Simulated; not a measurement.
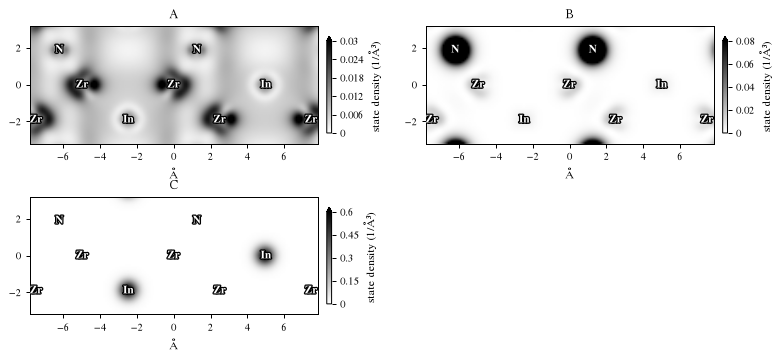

Zr$_{2}$InN: densities of the states in three energy windows, on the (110) plane of the conventional cell.

Space group P6_3/mmc; the calculation finds a residual pressure of about −4 GPa at this fixed cell. The cell comes from a database of computed structures, not from a measurement.

The calculation used DFT PBEsol, scalar-relativistic, plane waves, PAW.

The plotted fields are those of the smooth pseudo-waves, so they aren't physical inside the PAW spheres.

```yaml
crystal:
  lattice:
    - [3.29021, 0.00000, 0.00000]
    - [-1.64511, 2.84941, 0.00000]
    - [0.00000, 0.00000, 14.93118]
  atoms:
    - { symbol: Zr, position: [0.66667, 0.33333, 0.91616] }
    - { symbol: Zr, position: [0.33333, 0.66667, 0.08384] }
    - { symbol: Zr, position: [0.33333, 0.66667, 0.41616] }
    - { symbol: Zr, position: [0.66667, 0.33333, 0.58384] }
    - { symbol: In, position: [0.66667, 0.33333, 0.25000] }
    - { symbol: In, position: [0.33333, 0.66667, 0.75000] }
    - { symbol: N, position: [0.00000, 0.00000, 0.00000] }
    - { symbol: N, position: [0.00000, 0.00000, 0.50000] }
```

Q: Match the panels to the energy ranges (zero at the Fermi level): −15.09 to −14.70 eV, −14.5 to −13.9 eV and −1.2 to 0.0 eV.

A: Panel A: −1.2 to 0.0 eV, the filled states just under the Fermi level, mainly Zr 4d (75 %) and In 5p (15 %).
Panel B: −15.09 to −14.70 eV, a separate group of bands (semicore or deep states), mainly N 2s (70 %), Zr 4d (15 %) and Zr 5s (10 %).
Panel C: −14.5 to −13.9 eV, a separate group of bands (semicore or deep states), mainly In 4d (over 95 %).
The characters are Löwdin shares on a minimal set of atomic orbitals.

Of two timed runs behind this (inputs of 8 atoms), the shorter took 6.4 s of wall time and the longer 22 s, on 2 threads of Arm Neoverse V2. Launch command: `dft run input.yaml --threads 2 --pin off --max-ram 5120MiB --backend cpu --events-out ev --progress --plain --runs-dir out`. The hosts were shared, so the times are rough. The program was a development build.
